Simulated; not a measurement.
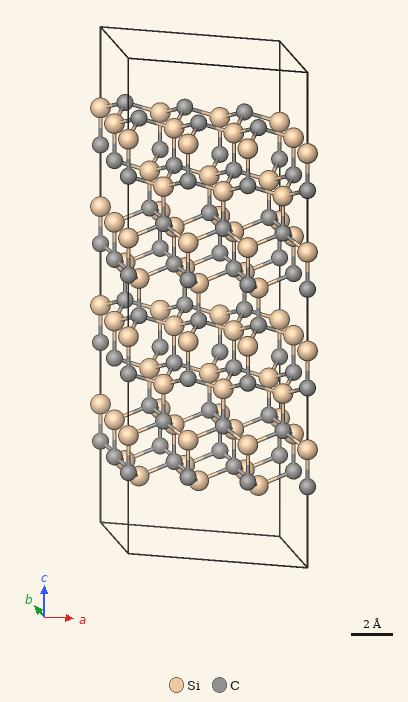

*The structure as given in the input (ball-and-stick view of the 3 × 2 repeat of the cell, with the vacuum cut short, seen slightly off an axis). An atom can appear more than once, as a periodic image.*

Near neighbours in the periodic cell (some may lie outside the picture): Si has 3 C at 1.88 Å; C has 4 Si at 1.88 to 1.89 Å; Si has 4 C at 1.88 to 1.89 Å; C has 3 Si at 1.88 Å.

# Run report: SiC, geometry relaxation (part 1 of 3)

System: SiC (slab, 16 atoms in the cell).
Method: DFT PBE+D3(BJ), scalar-relativistic, plane waves, PAW, no spin polarisation.

The structure derives from a Materials Project entry. The input holds or restrains some coordinates. Forces given for the steps count only the free coordinates.

## The input
```yaml
crystal:
  lattice:
    - [3.0723190887, 0.0, 0.0]
    - [-1.5361595444, 2.6607063794, 0.0]
    - [0.0, 0.0, 35.2232972527]
  atoms:
    - { symbol: Si, position: [0.3333333333, 0.6666666667, 0.2413175558] }
    - { symbol: C, position: [0.0, 0.0, 0.2592023233] }
    - { symbol: Si, position: [0.0, 0.0, 0.3127203236] }
    - { symbol: C, position: [0.6666666667, 0.3333333333, 0.3304021319] }
    - { symbol: Si, position: [0.6666666667, 0.3333333333, 0.3840776599] }
    - { symbol: C, position: [0.0, 0.0, 0.4019624274] }
    - { symbol: Si, position: [0.0, 0.0, 0.4554804277] }
    - { symbol: C, position: [0.3333333333, 0.6666666667, 0.473162236] }
    - { symbol: Si, position: [0.3333333333, 0.6666666667, 0.526837764] }
    - { symbol: C, position: [0.0, 0.0, 0.5447225315] }
    - { symbol: Si, position: [0.0, 0.0, 0.5982405318] }
    - { symbol: C, position: [0.6666666667, 0.3333333333, 0.6159223401] }
    - { symbol: Si, position: [0.6666666667, 0.3333333333, 0.6695978681] }
    - { symbol: C, position: [0.0, 0.0, 0.6874826356] }
    - { symbol: Si, position: [0.0, 0.0, 0.7410006359] }
    - { symbol: C, position: [0.3333333333, 0.6666666667, 0.7586824442] }
basis:
  ecutwfc: 420
kpoints:
  mp_grid: { grid: [9, 9, 1] }
hamiltonian:
  xc: pbe
  dispersion: d3bj
scf:
  occupations: { method: gaussian, width: 0.05 }
output:
  forces: true
  eigenvalues: true
  write_density: true
  write_potential: true
  elf: true
  volumetric_format: npy
relax:
  adjacent_minimum: "off"
  f_tol: 0.03
  max_steps: 70
  constraints: [{ sites: [0, 1, 2, 3, 4, 5, 6, 7] }]
efield:
  axis: 3
  dipole_correction: true
```

Run on 2 threads of Intel Xeon @ 2.50GHz (Skylake/Cascade Lake), 189 GiB of memory available, shared host.

Command:
```bash
dft run input.yaml --threads 2 --pin off --max-ram 5120MiB --backend cpu --events-out ev --progress --plain --runs-dir out
```

## Log
```
Engine: dft, x86_64-unknown-linux-gnu
Pseudopotentials: kind: paw
Pseudopotential: Si, paw, valence charge 4, recommended cutoff 420 eV (normal), Si.paw
Pseudopotential: C, paw, valence charge 4, recommended cutoff 420 eV (normal), C.paw
Functional definition: PBE
  parameter kappa = 0.804
  parameter beta = 0.06672455060314922
  exchange = pbe_x(kappa = kappa, mu = beta*pi^2/3)
  correlation = pbe_c(beta = beta)
Crystal: 16 atoms, lattice volume = 287.934 Å³
Basis set: ecut = 420 eV, 5601 PW (Γ), exchange–correlation on 48×48×480 points (8 copies of the dense FFT grid, shifted against one another)
Bands: 48, of which v1, the nominal top of the filled ones, is band 32 counted from 1 (31 counted from 0)
Symmetry: 6 space group operations
Space group: P3m1 (ITA 156), of the structure as read, at distance tolerance 6.6e-5 Å
k-points: 12 of 81 (time reversal used)
Non-local potential: Si, projectors of the file, l = 0: 2, l = 1: 2, l = 2: 2
Non-local potential: C, projectors of the file, l = 0: 2, l = 1: 2, l = 2: 1
PAW form: soft (Blöchl's): semilocal exchange-correlation on the pseudo side does not see the compensation charge
PAW one-centre angular grid: Si, 110 points (default); XC on 64 Gauss nodes
PAW one-centre angular grid: C, 110 points (default); XC on 64 Gauss nodes
Initial density: superposition of atomic densities (neutral atoms: chi_scale 0, normalization atom), corrected by the library's trained network
Initial wavefunctions: pseudopotential atomic-orbital guess
Functional: x = pbe(κ = 0.804, μ = 0.2195149727645171), c = pbe(β = 0.06672455060314922)
SCF iter   1: F=—  HF=-7097.797546 eV  |F-HF|=—  |Δ(HF+E_count)|=         —  Δρ=2.62e-2  dr2=8.60e1  ethr=1.77e-3  p=-0.152 e·Å  D=-9.54e-2 V/Å  ΔV_dip=3.36 eV  dr2_dipole=1.08e2  V_vac-E_F(+/−)=7.58/4.22 eV  ⟨swp⟩=9.2  Hψ=3657  notcnv=0  defer=65
efield: sawtooth ramp at fractional position 0.9500 (placed from the atoms, in the widest stretch of the axis that holds none; the zero of the levels goes with the place), width 0.1000; the density the first Hamiltonian is built on has a dipole p = -0.152 e·Å; the dipole correction subtracts the counter field D = -9.54e-2 V/Å, which shifts the + side's vacuum level by +3.36 eV against the − side's; the planar-averaged density in the ramp window peaks in size at 1.3e-4 e/Å³
preconditioner: auto → LDOS  [metal: Δε(μ)=0.031 eV  Ē_g=11.423 eV  σ=0.050 eV  W_gap=0.34  n_scr=22 (ndim 8)  ℏωp=17.5 eV  f_vac=0.381  D(μ)=4.71/eV (n_scr^D=18)  β→1.0]
SCF iter   2: F=—  HF=-9700.939729 eV  |F-HF|=—  |Δ(HF+E_count)|=    2.60e3  Δρ=3.64e-1  dr2=5.32e4  ethr=1.77e-3  p=7.568 e·Å  D=4.76e0 V/Å  ΔV_dip=-167.53 eV  dr2_dipole=4.93e4  V_vac-E_F(+/−)=-6.38/161.15 eV  ⟨swp⟩=45.6  Hψ=20219  notcnv=30  defer=181  recentre
SCF iter   3: F=—  HF=-7100.649012 eV  |F-HF|=—  |Δ(HF+E_count)|=    2.60e3  Δρ=2.79e-2  dr2=9.15e1  ethr=1.77e-3  p=0.062 e·Å  D=3.87e-2 V/Å  ΔV_dip=-1.36 eV  dr2_dipole=1.09e2  V_vac-E_F(+/−)=7.05/8.41 eV  ⟨swp⟩=20.7  Hψ=8171  notcnv=0  defer=102
SCF iter   4: F=—  HF=-7100.074178 eV  |F-HF|=—  |Δ(HF+E_count)|=   5.75e-1  Δρ=2.80e-2  dr2=8.57e1  ethr=1.77e-3  p=0.047 e·Å  D=2.93e-2 V/Å  ΔV_dip=-1.03 eV  dr2_dipole=1.06e2  V_vac-E_F(+/−)=5.66/6.70 eV  ⟨swp⟩=7.3  Hψ=1189  notcnv=0  defer=125
SCF iter   5: F=—  HF=-7098.480793 eV  |F-HF|=—  |Δ(HF+E_count)|=    1.59e0  Δρ=2.55e-2  dr2=8.08e1  ethr=1.77e-3  p=-0.036 e·Å  D=-2.29e-2 V/Å  ΔV_dip=0.81 eV  dr2_dipole=9.84e1  V_vac-E_F(+/−)=6.52/5.72 eV  ⟨swp⟩=7.0  Hψ=1067  notcnv=0  defer=119
SCF iter   6: F=—  HF=-7098.193128 eV  |F-HF|=—  |Δ(HF+E_count)|=   2.88e-1  Δρ=2.65e-2  dr2=8.68e1  ethr=1.77e-3  p=-0.163 e·Å  D=-1.02e-1 V/Å  ΔV_dip=3.60 eV  dr2_dipole=1.09e2  V_vac-E_F(+/−)=7.25/3.65 eV  ⟨swp⟩=10.5  Hψ=1739  notcnv=0  defer=121
SCF iter   7: F=—  HF=-7097.304354 eV  |F-HF|=—  |Δ(HF+E_count)|=   8.89e-1  Δρ=7.45e-3  dr2=2.90e0  ethr=1.77e-3  p=-0.106 e·Å  D=-6.67e-2 V/Å  ΔV_dip=2.35 eV  dr2_dipole=3.55e0  V_vac-E_F(+/−)=7.02/4.67 eV  ⟨swp⟩=7.3  Hψ=1069  notcnv=0  defer=108
SCF iter   8: F=—  HF=-7097.291192 eV  |F-HF|=—  |Δ(HF+E_count)|=   1.32e-2  Δρ=3.73e-3  dr2=1.37e-1  ethr=1.77e-3  p=-0.097 e·Å  D=-6.11e-2 V/Å  ΔV_dip=2.15 eV  dr2_dipole=5.75e-2  V_vac-E_F(+/−)=6.90/4.75 eV  ⟨swp⟩=2.6  Hψ=663  notcnv=0  defer=102
SCF iter   9: F=—  HF=-7097.324114 eV  |F-HF|=—  |Δ(HF+E_count)|=   3.29e-2  Δρ=1.35e-2  dr2=2.51e1  ethr=2.14e-4  p=-0.087 e·Å  D=-5.47e-2 V/Å  ΔV_dip=1.93 eV  dr2_dipole=3.05e1  V_vac-E_F(+/−)=6.80/4.88 eV  ⟨swp⟩=5.8  Hψ=812  notcnv=0  defer=108  recentre
SCF iter  10: F=—  HF=-7097.397947 eV  |F-HF|=—  |Δ(HF+E_count)|=   7.38e-2  Δρ=2.16e-2  dr2=5.98e1  ethr=2.14e-4  p=-0.104 e·Å  D=-6.52e-2 V/Å  ΔV_dip=2.30 eV  dr2_dipole=7.36e1  V_vac-E_F(+/−)=6.89/4.59 eV  ⟨swp⟩=5.8  Hψ=948  notcnv=0  defer=116
SCF iter  11: F=—  HF=-7097.334958 eV  |F-HF|=—  |Δ(HF+E_count)|=   6.30e-2  Δρ=1.50e-2  dr2=2.66e1  ethr=2.14e-4  p=-0.091 e·Å  D=-5.73e-2 V/Å  ΔV_dip=2.02 eV  dr2_dipole=3.25e1  V_vac-E_F(+/−)=6.68/4.67 eV  ⟨swp⟩=3.8  Hψ=640  notcnv=0  defer=103
SCF iter  12: F=—  HF=-7097.313215 eV  |F-HF|=—  |Δ(HF+E_count)|=   2.17e-2  Δρ=1.17e-2  dr2=1.52e1  ethr=2.14e-4  p=-0.086 e·Å  D=-5.40e-2 V/Å  ΔV_dip=1.90 eV  dr2_dipole=1.85e1  V_vac-E_F(+/−)=6.57/4.66 eV  ⟨swp⟩=2.2  Hψ=535  notcnv=0  defer=103
SCF iter  13: F=—  HF=-7097.290115 eV  |F-HF|=—  |Δ(HF+E_count)|=   2.31e-2  Δρ=6.17e-3  dr2=3.28e0  ethr=2.14e-4  p=-0.082 e·Å  D=-5.18e-2 V/Å  ΔV_dip=1.83 eV  dr2_dipole=3.87e0  V_vac-E_F(+/−)=6.49/4.66 eV  ⟨swp⟩=2.0  Hψ=506  notcnv=0  defer=103
SCF iter  14: F=—  HF=-7097.340560 eV  |F-HF|=—  |Δ(HF+E_count)|=   5.04e-2  Δρ=1.66e-2  dr2=3.51e1  ethr=2.14e-4  p=-0.091 e·Å  D=-5.70e-2 V/Å  ΔV_dip=2.01 eV  dr2_dipole=4.30e1  V_vac-E_F(+/−)=6.52/4.52 eV  ⟨swp⟩=2.1  Hψ=637  notcnv=0  defer=106  recentre
SCF iter  15: F=—  HF=-7097.280667 eV  |F-HF|=—  |Δ(HF+E_count)|=   5.99e-2  Δρ=2.66e-3  dr2=1.69e-1  ethr=2.14e-4  p=-0.083 e·Å  D=-5.22e-2 V/Å  ΔV_dip=1.84 eV  dr2_dipole=1.55e-1  V_vac-E_F(+/−)=6.50/4.66 eV  ⟨swp⟩=3.2  Hψ=580  notcnv=0  defer=102
SCF iter  16: F=—  HF=-7097.278971 eV  |F-HF|=—  |Δ(HF+E_count)|=   1.70e-3  Δρ=1.76e-3  dr2=1.35e-2  ethr=2.14e-4  p=-0.085 e·Å  D=-5.34e-2 V/Å  ΔV_dip=1.88 eV  dr2_dipole=2.07e-5  V_vac-E_F(+/−)=6.49/4.61 eV  ⟨swp⟩=2.2  Hψ=588  notcnv=0  defer=100
SCF iter  17: F=—  HF=-7097.277070 eV  |F-HF|=—  |Δ(HF+E_count)|=   1.90e-3  Δρ=1.52e-3  dr2=2.80e-1  ethr=2.11e-5  p=-0.092 e·Å  D=-5.78e-2 V/Å  ΔV_dip=2.04 eV  dr2_dipole=3.57e-1  V_vac-E_F(+/−)=6.51/4.47 eV  ⟨swp⟩=2.5  Hψ=675  notcnv=0  defer=99
SCF iter  18: F=—  HF=-7097.276291 eV  |F-HF|=—  |Δ(HF+E_count)|=   7.79e-4  Δρ=1.99e-3  dr2=4.50e-1  ethr=2.11e-5  p=-0.098 e·Å  D=-6.17e-2 V/Å  ΔV_dip=2.17 eV  dr2_dipole=5.39e-1  V_vac-E_F(+/−)=6.46/4.28 eV  ⟨swp⟩=3.3  Hψ=579  notcnv=0  defer=102
SCF iter  19: F=—  HF=-7097.275515 eV  |F-HF|=—  |Δ(HF+E_count)|=   7.76e-4  Δρ=3.54e-4  dr2=1.60e-2  ethr=2.11e-5  p=-0.102 e·Å  D=-6.42e-2 V/Å  ΔV_dip=2.26 eV  dr2_dipole=1.92e-2  V_vac-E_F(+/−)=6.46/4.20 eV  ⟨swp⟩=2.2  Hψ=600  notcnv=0  defer=100
SCF iter  20: F=—  HF=-7097.275507 eV  |F-HF|=—  |Δ(HF+E_count)|=   8.00e-6  Δρ=2.13e-4  dr2=3.11e-4  ethr=2.11e-5  p=-0.102 e·Å  D=-6.43e-2 V/Å  ΔV_dip=2.26 eV  dr2_dipole=5.02e-6  V_vac-E_F(+/−)=6.46/4.19 eV  ⟨swp⟩=1.4  Hψ=490  notcnv=0  defer=99
SCF iter  21: F=—  HF=-7097.275469 eV  |F-HF|=—  |Δ(HF+E_count)|=   3.78e-5  Δρ=1.84e-4  dr2=2.44e-3  ethr=4.86e-7  p=-0.101 e·Å  D=-6.32e-2 V/Å  ΔV_dip=2.23 eV  dr2_dipole=2.62e-3  V_vac-E_F(+/−)=6.46/4.24 eV  ⟨swp⟩=2.9  Hψ=867  notcnv=0  defer=99
SCF iter  22: F=-7097.275438 eV  HF=-7097.275456 eV  |F-HF|=1.75e-5  |Δ(HF+E_count)|=   1.36e-5  Δρ=5.23e-5  dr2=2.08e-5  ethr=3.52e-8  p=-0.101 e·Å  D=-6.37e-2 V/Å  ΔV_dip=2.24 eV  dr2_dipole=2.62e-6  V_vac-E_F(+/−)=6.46/4.22 eV  ⟨swp⟩=43.0  Hψ=10819  notcnv=0
SCF 1 converged in 22 iterations: F = -7097.275438 eV  dr2 = 2.08e-5
  greatest PAW one-centre occupation: 0.663 electrons in one spin orbital (limit 2), on the C atom at site 15 (counted from 0), in its partial waves of l = 0
relax step   1: F+E_penalty+E_count = -7097.27543824 eV  Δ(F+E_penalty+E_count) = +0.000e0 eV  max|allowed force component| = 2.711e0 eV/Å  Δτ_max = 0.0000 Å  (22 SCF iters, dr2 threshold 2.25e-5 eV, accepted)
Initial density: handed on by an earlier stage of this run
Initial wavefunctions: those handed on with the density
iter 1 solved again at ethr=3.04e-3 eV; its pass at ethr=3.10e-3 eV (dr2=1.95e0 eV) is discarded
```
